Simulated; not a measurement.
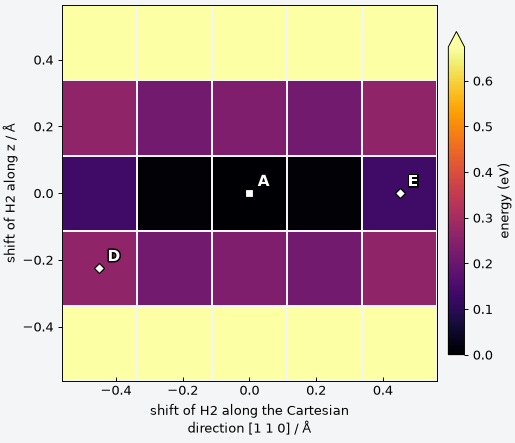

NbH (I4/mmm, No. 139; 2 atoms in the cell). 
- Atom H2 is moved over a plane while all other atoms and the cell stay fixed (its periodic images move with it) (x along [1 0 0], y along [0 1 0], z along [0 0 1] of the conventional cell).
- Coordinates scanned: (1) shift of H2 along the Cartesian direction [1 1 0]; (2) shift of H2 along z.
- Grid: 5 × 5 points; 9 points were computed and 16 follow by symmetry.
- Points are written as (first, second).
- All energies are given in eV per cell relative to the lowest grid point.
- The reference cell is the one listed in the database, not relaxed at this level.
- All numbers below come from DFT PBEsol, scalar-relativistic, plane waves, PAW. Settings: cutoff 420 eV, k-mesh 20×20×20, gaussian smearing 0.15 eV, no spin polarisation.

The picture shows one coloured cell a grid point, one colour for all values above the top of the scale, lettered points.

**Rank the lettered points by energy, lowest first.**

A (0.00 eV), E (0.13 eV), D (0.26 eV).
